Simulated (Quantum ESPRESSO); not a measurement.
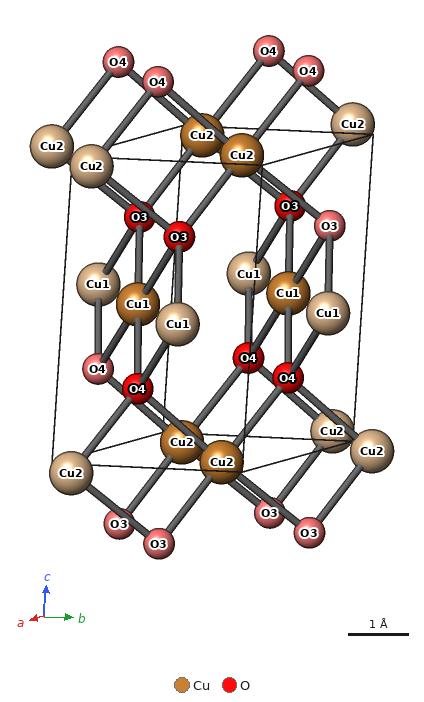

Fig. 1: The input geometry (ball-and-stick view of the cell 2 times as large as that of the calculation, set on its symmetry axes, seen slightly off an axis; neighbours outside the cell are drawn fainter; atoms are numbered from 1 in the order of the input).

# Geometry relaxation of CuO (part 1 of 2)

System: CuO (4 atoms in the cell).
Method: Kohn-Sham DFT of a periodic cell, PBEsol, GBRV 1.5 PBEsol, no spin polarisation (Quantum ESPRESSO 7.5).

The structure derives from an entry of the Crystallography Open Database.

**Input file**
```
&CONTROL
  calculation = 'relax'
  prefix = 'pwscf'
  outdir = './tmp'
  pseudo_dir = './pseudo'
  tprnfor = .true.
  tstress = .true.
  disk_io = 'low'
  nstep = 40
  forc_conv_thr = 0.0004
  etot_conv_thr = 1d-05
/
&SYSTEM
  ibrav = 0
  A = 2.98021974
  nat = 4
  ntyp = 2
  ecutwfc = 56
  ecutrho = 448
  nbnd = 34
  occupations = 'smearing'
  smearing = 'fd'
  degauss = 0.00367493
/
&ELECTRONS
  conv_thr = 8d-10
  electron_maxstep = 120
  mixing_beta = 0.5
/
&IONS
  ion_dynamics = 'bfgs'
/
ATOMIC_SPECIES
Cu    63.5460 cu_pbesol_v1.2.uspp.F.UPF
O     15.9990 o_pbesol_v1.2.uspp.F.UPF
CELL_PARAMETERS alat
   0.8182067810   -0.5749240491    0.0000000000
   0.8182067810    0.5749240491    0.0000000000
  -0.3003055504    0.0000000000    1.6976722638
ATOMIC_POSITIONS alat
Cu     0.2589506153   -0.2837825106    0.8488361319
Cu     0.4091033905    0.2837825106    0.0000000000
O      0.5730477316    0.0953224073    1.2795355852
O      0.7232005068   -0.0953224073    0.4306994533
K_POINTS automatic
4 4 2 0 0 0
```

Hardware: 2 threads of Arm Neoverse V2, 24 GiB of memory available, shared host.

Launched with:
```bash
OMP_NUM_THREADS=1 mpirun -n 2 pw.x -nk 2 -in pw.in > pw.out
```

**Log**
```
This program is part of the open-source Quantum ESPRESSO suite
     for quantum simulation of materials; please cite
         "P. Giannozzi et al., J. Phys.:Condens. Matter 21 395502 (2009);
         "P. Giannozzi et al., J. Phys.:Condens. Matter 29 465901 (2017);
         "P. Giannozzi et al., J. Chem. Phys. 152 154105 (2020);
          URL
     in publications or presentations arising from this work. More details at

     Message from routine setup:
     using ibrav=0 with symmetry is DISCOURAGED, use correct ibrav instead

     K-points division:     npool     =       2
     Subspace diagonalization in iterative solution of the eigenvalue problem:
     a serial algorithm will be used

     G-vector sticks info
     --------------------
     sticks:   dense  smooth     PW     G-vecs:    dense   smooth      PW
     Sum        1055     535    169                45653    16177    2795

     Using Slab Decomposition

     bravais-lattice index     =            0
     lattice parameter (alat)  =       5.6318  a.u.
     unit-cell volume          =     285.2981 (a.u.)^3
     number of atoms/cell      =            4
     number of atomic types    =            2
     number of electrons       =        50.00
     number of Kohn-Sham states=           34
     kinetic-energy cutoff     =      56.0000  Ry
     charge density cutoff     =     448.0000  Ry
     scf convergence threshold =      8.0E-10
     mixing beta               =       0.5000
     number of iterations used =            8  plain     mixing
     energy convergence thresh.=      1.0E-05
     force convergence thresh. =      4.0E-04
     Exchange-correlation= SLA  PW   PSX  PSC
                           (   1   4  10   8   0   0   0)
     nstep                     =           40

     celldm(1)=   5.631799  celldm(2)=   0.000000  celldm(3)=   0.000000
     celldm(4)=   0.000000  celldm(5)=   0.000000  celldm(6)=   0.000000

     crystal axes: (cart. coord. in units of alat)
               a(1) = (   0.818207  -0.574924   0.000000 )
               a(2) = (   0.818207   0.574924   0.000000 )
               a(3) = (  -0.300306   0.000000   1.697672 )

     reciprocal axes: (cart. coord. in units 2 pi/alat)
               b(1) = (  0.611092 -0.869680  0.108098 )
               b(2) = (  0.611092  0.869680  0.108098 )
               b(3) = ( -0.000000  0.000000  0.589042 )

     PseudoPot. # 1 for Cu read from file:
     cu_pbesol_v1.2.uspp.F.UPF
     Pseudo is Ultrasoft + core correction, Zval = 19.0
     Generated by new atomic code, or converted to UPF format
     Using radial grid of  867 points,  6 beta functions with:
                l(1) =   0
                l(2) =   0
                l(3) =   1
                l(4) =   1
                l(5) =   2
                l(6) =   2
     Q(r) pseudized with  8 coefficients,  rinner =    1.150   1.150   1.150
                                                       1.150   1.150

     PseudoPot. # 2 for O  read from file:
     o_pbesol_v1.2.uspp.F.UPF
     Pseudo is Ultrasoft + core correction, Zval =  6.0
     Generated by new atomic code, or converted to UPF format
     Using radial grid of  737 points,  5 beta functions with:
                l(1) =   0
                l(2) =   0
                l(3) =   1
                l(4) =   1
                l(5) =   2
     Q(r) pseudized with  8 coefficients,  rinner =    0.900   0.900   0.900
                                                       0.900   0.900

     atomic species   valence    mass     pseudopotential
     Cu               19.00    63.54600     Cu( 1.00)
     O                 6.00    15.99900     O ( 1.00)

      2 Sym. Ops. (no inversion) found ( 1 have fractional translation)

   Cartesian axes

     site n.     atom                  positions (alat units)
         1        Cu     tau(   1) = (   0.2589506  -0.2837825   0.8488361  )
         2        Cu     tau(   2) = (   0.4091034   0.2837825   0.0000000  )
         3        O      tau(   3) = (   0.5730477   0.0953224   1.2795356  )
         4        O      tau(   4) = (   0.7232005  -0.0953224   0.4306995  )

     number of k points=    14  Fermi-Dirac smearing, width (Ry)=  0.0037
                       cart. coord. in units 2pi/alat
        k(    1) = (   0.0000000   0.0000000   0.0000000), wk =   0.0625000
        k(    2) = (   0.0000000   0.0000000  -0.2945209), wk =   0.0625000
        k(    3) = (   0.1527731   0.2174200   0.0270244), wk =   0.2500000
        k(    4) = (   0.1527731   0.2174200  -0.2674965), wk =   0.2500000
        k(    5) = (  -0.3055462  -0.4348400  -0.0540488), wk =   0.1250000
        k(    6) = (  -0.3055462  -0.4348400  -0.3485698), wk =   0.1250000
        k(    7) = (   0.3055462   0.0000000   0.0540488), wk =   0.1250000
        k(    8) = (   0.3055462   0.0000000  -0.2404721), wk =   0.1250000
        k(    9) = (  -0.1527731  -0.6522601  -0.0270244), wk =   0.2500000
        k(   10) = (  -0.1527731  -0.6522601  -0.3215453), wk =   0.2500000
        k(   11) = (   0.0000000  -0.4348400   0.0000000), wk =   0.1250000
        k(   12) = (   0.0000000  -0.4348400  -0.2945209), wk =   0.1250000
        k(   13) = (  -0.6110925   0.0000000  -0.1080977), wk =   0.0625000
        k(   14) = (  -0.6110925   0.0000000  -0.4026186), wk =   0.0625000

     Dense  grid:    45653 G-vectors     FFT dimensions: (  40,  40,  72)

     Smooth grid:    16177 G-vectors     FFT dimensions: (  27,  27,  48)

     Check: negative core charge=   -0.000002

     Initial potential from superposition of free atoms

     starting charge      48.0000, renormalised to      50.0000
     Starting wfcs are   34 randomized atomic wfcs

     Self-consistent Calculation

     iteration #  1     ecut=    56.00 Ry     beta= 0.50
     Davidson diagonalization with overlap
     ethr =  1.00E-02,  avg # of iterations =  4.6

     total energy              =    -868.75790854 Ry
     estimated scf accuracy    <       4.84875201 Ry

     iteration #  2     ecut=    56.00 Ry     beta= 0.50
     Davidson diagonalization with overlap
     ethr =  9.70E-03,  avg # of iterations =  3.0

     total energy              =    -870.41731857 Ry
     estimated scf accuracy    <       9.13051179 Ry

     iteration #  3     ecut=    56.00 Ry     beta= 0.50
     Davidson diagonalization with overlap
     ethr =  9.70E-03,  avg # of iterations =  2.0

     total energy              =    -871.31223340 Ry
     estimated scf accuracy    <       0.32824143 Ry

     iteration #  4     ecut=    56.00 Ry     beta= 0.50
     Davidson diagonalization with overlap
     ethr =  6.56E-04,  avg # of iterations =  2.0

     total energy              =    -871.34626706 Ry
     estimated scf accuracy    <       0.02732769 Ry

     iteration #  5     ecut=    56.00 Ry     beta= 0.50
     Davidson diagonalization with overlap
     ethr =  5.47E-05,  avg # of iterations =  3.8

     total energy              =    -871.35188046 Ry
     estimated scf accuracy    <       0.00312848 Ry

     iteration #  6     ecut=    56.00 Ry     beta= 0.50
     Davidson diagonalization with overlap
     ethr =  6.26E-06,  avg # of iterations =  4.0

     total energy              =    -871.35233388 Ry
     estimated scf accuracy    <       0.00014265 Ry

     iteration #  7     ecut=    56.00 Ry     beta= 0.50
     Davidson diagonalization with overlap
     ethr =  2.85E-07,  avg # of iterations =  2.1

     total energy              =    -871.35229417 Ry
     estimated scf accuracy    <       0.00021942 Ry

     iteration #  8     ecut=    56.00 Ry     beta= 0.50
     Davidson diagonalization with overlap
     ethr =  2.85E-07,  avg # of iterations =  2.0

     total energy              =    -871.35233972 Ry
     estimated scf accuracy    <       0.00001591 Ry

     iteration #  9     ecut=    56.00 Ry     beta= 0.50
     Davidson diagonalization with overlap
     ethr =  3.18E-08,  avg # of iterations =  1.0

     total energy              =    -871.35234013 Ry
     estimated scf accuracy    <       0.00000276 Ry

     iteration # 10     ecut=    56.00 Ry     beta= 0.50
     Davidson diagonalization with overlap
     ethr =  5.52E-09,  avg # of iterations =  2.0

     total energy              =    -871.35234049 Ry
     estimated scf accuracy    <       0.00000006 Ry

[... 63 further cycles ...]
     iteration #  6     ecut=    56.00 Ry     beta= 0.50
     Davidson diagonalization with overlap
     ethr =  6.66E-12,  avg # of iterations =  2.9

     total energy              =    -871.35796785 Ry
     estimated scf accuracy    <          3.8E-10 Ry

     iteration #  7     ecut=    56.00 Ry     beta= 0.50
     Davidson diagonalization with overlap
     ethr =  7.69E-13,  avg # of iterations =  2.0

     End of self-consistent calculation

          k = 0.0000 0.0000 0.0000 (  2027 PWs)   bands (ev):

  -101.2189-101.2183 -58.9392 -58.9357 -58.8462 -58.8409 -58.5091 -58.5080
    -8.7200  -7.3499   2.9272   5.4119   5.9331   7.6709   7.7120   7.7657
     7.9837   8.0929   8.4443   8.5759   8.5939   8.7200   8.8602   9.3780
    11.0806  11.9149  12.5379  16.7771  18.8077  24.1734  25.9201  26.3490
    27.4310  27.4457

          k = 0.0000 0.0000-0.2945 (  2010 PWs)   bands (ev):

  -101.2186-101.2186 -58.9374 -58.9374 -58.8436 -58.8436 -58.5086 -58.5086
    -8.1038  -8.1038   5.0453   5.0453   5.7878   5.7878   7.0780   7.0780
     8.1705   8.1705   8.6182   8.6182   8.8088   8.8088   9.4067   9.4067
    11.1857  11.1857  14.6361  14.6361  22.6313  22.6313  25.0495  25.0495
    27.1357  27.1357

          k = 0.1528 0.2174 0.0270 (  2031 PWs)   bands (ev):

  -101.2186-101.2181 -58.9408 -58.9369 -58.8465 -58.8425 -58.5122 -58.5086
    -8.3814  -7.2509   3.4916   5.1791   5.3738   5.8725   6.9385   7.6255
     8.1538   8.3525   8.5933   8.7481   8.7807   9.1072   9.1746   9.4149
    10.8795  11.5792  14.3136  17.3801  18.8514  20.3199  23.8775  24.8858
    26.5676  27.5917

          k = 0.1528 0.2174-0.2675 (  2014 PWs)   bands (ev):

  -101.2184-101.2183 -58.9407 -58.9370 -58.8451 -58.8439 -58.5122 -58.5086
    -7.9433  -7.7811   4.4955   5.1547   5.5595   5.8268   6.0684   7.2647
     8.1417   8.3576   8.6033   8.6426   8.9533   9.1083   9.4188   9.4394
    10.0682  11.4285  15.4863  16.1494  20.8421  21.0256  22.9135  24.2761
    26.2444  27.5740

          k =-0.3055-0.4348-0.0540 (  2036 PWs)   bands (ev):

  -101.2181-101.2181 -58.9435 -58.9373 -58.8464 -58.8442 -58.5158 -58.5086
    -8.0051  -7.1467   3.8074   4.0811   5.3578   5.8303   6.5253   6.8367
     8.4195   8.5085   8.6734   8.7376   8.9236   9.3810   9.4338   9.5551
    11.0432  11.2361  15.4768  16.6349  17.6504  21.5077  21.8018  23.5545
    25.6382  26.7803

          k =-0.3055-0.4348-0.3486 (  2020 PWs)   bands (ev):

  -101.2182-101.2180 -58.9440 -58.9369 -58.8464 -58.8442 -58.5158 -58.5086
    -7.7352  -7.4690   4.0057   4.8180   4.9797   5.4410   6.5874   7.6926
     7.9151   8.3684   8.6305   8.6594   8.7593   8.8780   9.2387   9.3751
    10.8440  11.6272  15.9384  17.4097  18.2247  19.0047  23.8594  24.9497
    25.2735  26.7510

          k = 0.3055 0.0000 0.0540 (  2024 PWs)   bands (ev):

  -101.2184-101.2179 -58.9402 -58.9400 -58.8480 -58.8427 -58.5125 -58.5106
    -8.1888  -7.2391   3.8812   5.1274   5.5327   5.9410   6.0465   7.5794
     8.2929   8.3198   8.5880   8.6881   8.7308   9.1776   9.2236   9.6091
    10.5443  11.3468  14.6503  17.5338  19.5275  20.0120  23.3344  25.4839
    26.1475  26.2786

          k = 0.3055 0.0000-0.2405 (  2021 PWs)   bands (ev):

  -101.2182-101.2181 -58.9416 -58.9386 -58.8455 -58.8453 -58.5119 -58.5111
    -7.8547  -7.6356   4.4798   4.8098   5.7354   6.0648   6.4495   6.9087
     8.2807   8.3203   8.5154   8.6044   9.0253   9.0643   9.1223   9.3526
    10.1765  10.9934  15.6535  16.2359  20.7416  22.3300  22.8614  24.1643
    25.6972  26.5318

          k =-0.1528-0.6523-0.0270 (  2015 PWs)   bands (ev):

  -101.2180-101.2178 -58.9436 -58.9398 -58.8481 -58.8443 -58.5154 -58.5113
    -7.8033  -7.1340   4.0073   4.5044   5.4502   5.5462   6.0463   6.8658
     8.4920   8.5734   8.6115   8.7067   8.9554   9.0795   9.2260   9.7149
    10.1093  11.6671  15.9617  16.9193  18.6474  20.1549  22.1006  23.0005
    24.3979  27.0397

          k =-0.1528-0.6523-0.3215 (  2013 PWs)   bands (ev):

  -101.2179-101.2178 -58.9436 -58.9397 -58.8467 -58.8457 -58.5151 -58.5115
    -7.5739  -7.3976   4.4010   4.8705   5.1573   5.4154   6.0219   6.6896
     8.4307   8.4518   8.6658   8.7557   8.8312   9.0830   9.2893   9.5025
    10.5618  10.9311  16.1301  16.9724  19.3932  19.5625  23.5138  23.9551
    24.4249  26.0876

          k = 0.0000-0.4348 0.0000 (  2016 PWs)   bands (ev):

  -101.2182-101.2180 -58.9418 -58.9388 -58.8455 -58.8452 -58.5126 -58.5118
    -8.0200  -7.1471   4.1062   4.8669   5.1912   5.3426   5.7227   7.3929
     8.3889   8.6468   8.7016   8.7378   8.9277   9.0237   9.2752   9.4161
    10.2091  11.7659  16.0695  16.8297  19.8407  20.0464  21.3705  23.2944
    23.6549  27.4350

          k = 0.0000-0.4348-0.2945 (  2006 PWs)   bands (ev):

  -101.2181-101.2181 -58.9404 -58.9404 -58.8453 -58.8453 -58.5122 -58.5122
    -7.6122  -7.6122   4.7498   4.7498   5.3797   5.3797   6.1245   6.1245
     8.4733   8.4733   8.7074   8.7074   9.1955   9.1955   9.4459   9.4459
    10.4714  10.4714  16.5776  16.5776  20.0228  20.0228  23.3995  23.3995
    25.0732  25.0732

          k =-0.6111 0.0000-0.1081 (  2010 PWs)   bands (ev):

  -101.2179-101.2175 -58.9445 -58.9415 -58.8496 -58.8444 -58.5158 -58.5131
    -7.5804  -7.1231   3.5681   4.9255   5.1576   5.9048   6.1990   7.4135
     7.9066   8.3272   8.6666   8.7162   8.8628   8.8873   9.3126   9.6863
    10.2402  11.9536  14.0691  17.7252  19.3319  20.1182  22.5883  23.0993
    24.0062  25.4868

          k =-0.6111 0.0000-0.4026 (  2018 PWs)   bands (ev):

  -101.2177-101.2177 -58.9430 -58.9430 -58.8470 -58.8470 -58.5144 -58.5144
    -7.3624  -7.3624   4.5067   4.5067   5.5745   5.5745   5.9918   5.9918
     8.3398   8.3398   8.6924   8.6924   9.3427   9.3427   9.6115   9.6115
    10.4745  10.4745  16.0166  16.0166  19.3201  19.3201  23.7657  23.7657
    26.3261  26.3261

     the Fermi energy is    10.9244 ev

!    total energy              =    -871.35796785 Ry
     estimated scf accuracy    <          3.0E-11 Ry
     smearing contrib. (-TS)   =      -0.00183077 Ry
     internal energy E=F+TS    =    -871.35613708 Ry

     The total energy is F=E-TS. E is the sum of the following terms:
     one-electron contribution =    -633.05718294 Ry
     hartree contribution      =     342.04131713 Ry
     xc contribution           =     -90.93875107 Ry
     ewald contribution        =    -489.40152021 Ry

     convergence has been achieved in   7 iterations

     Forces acting on atoms (cartesian axes, Ry/au):

     atom    1 type  1   force =    -0.00029822   -0.00027170   -0.00067207
     atom    2 type  1   force =    -0.00029822    0.00027170   -0.00067207
     atom    3 type  2   force =     0.00029822    0.00001826    0.00067207
     atom    4 type  2   force =     0.00029822   -0.00001826    0.00067207

     Total force =     0.001520     Total SCF correction =     0.000044

     Computing stress (Cartesian axis) and pressure

          total   stress  (Ry/bohr**3)                   (kbar)     P=      -67.16
  -0.00075412   0.00000000   0.00022061         -110.94        0.00       32.45
  -0.00000000  -0.00016347  -0.00000000           -0.00      -24.05       -0.00
   0.00022061   0.00000000  -0.00045201           32.45        0.00      -66.49

     Energy error            =      1.8E-05 Ry
     Gradient error          =      6.7E-04 Ry/Bohr

     number of scf cycles    =   9
     number of bfgs steps    =   8

     energy             old  =    -871.3579497612 Ry
     energy             new  =    -871.3579678506 Ry

     CASE: energy            _new < energy            _old

     new trust radius        =       0.0012823661 bohr
     new conv_thr            =            1.3E-11 Ry

ATOMIC_POSITIONS (alat)
Cu               0.2490803992       -0.2875650903        0.8520527585
Cu               0.3992331744        0.2875650903        0.0032166266
O                0.5829179477        0.0636677008        1.2763189586
O                0.7330707229       -0.0636677008        0.4274828267

     NEW-OLD atomic charge density approx. for the potential

     Check: negative core charge=   -0.000002

     Self-consistent Calculation
```

Timing: the PBEsol relaxation behind this (4 atoms in its input) took 98 s on 2 MPI ranks of Arm Neoverse V2. The machine was shared with other jobs.
